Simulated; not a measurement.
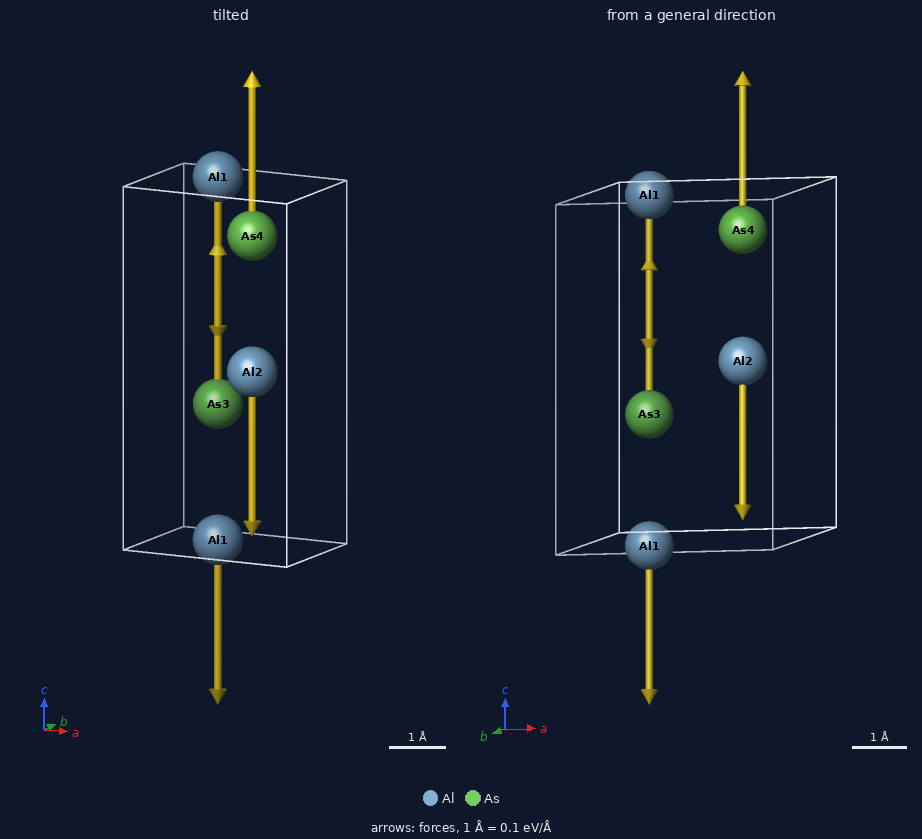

Shown here is a spheres-only view of the crystal, taken slightly off an axis and from a general direction. Thin lines show the simulation cell, with boundary atoms drawn in all their periodic places. The arrows are the computed forces on the atoms.

System: AlAs. Run with DFT LDA, scalar-relativistic, plane waves, PAW and these settings: a cutoff energy of 420 eV, 12×12×4 k-mesh, Gaussian smearing of 0.05 eV, no spin polarisation.

Q: Is the structure at rest?

A: No. The atoms still feel forces of up to about 0.26 eV/Å, far above a usual threshold of 0.01 to 0.03 eV/Å.

Q: Find the atom with the largest force.

A: Al1, Al2, As3 and As4, about 0.26 eV/Å.

Q: How big are the forces on each element on average?

A: Mean magnitudes: about Al 0.26 eV/Å, As 0.26 eV/Å.

The model was built from a structure listed in the Materials Project. The cell was then strained or its atoms displaced on purpose. A calculation with the program used it as input.

The LDA single point behind this (4 atoms in its input) took 15 s (wall time) on one thread of Intel Xeon at 2.5 GHz (Skylake/Cascade Lake), with a peak memory of 0.38 GiB. The host was shared, so the time is rough. The program was a development build.
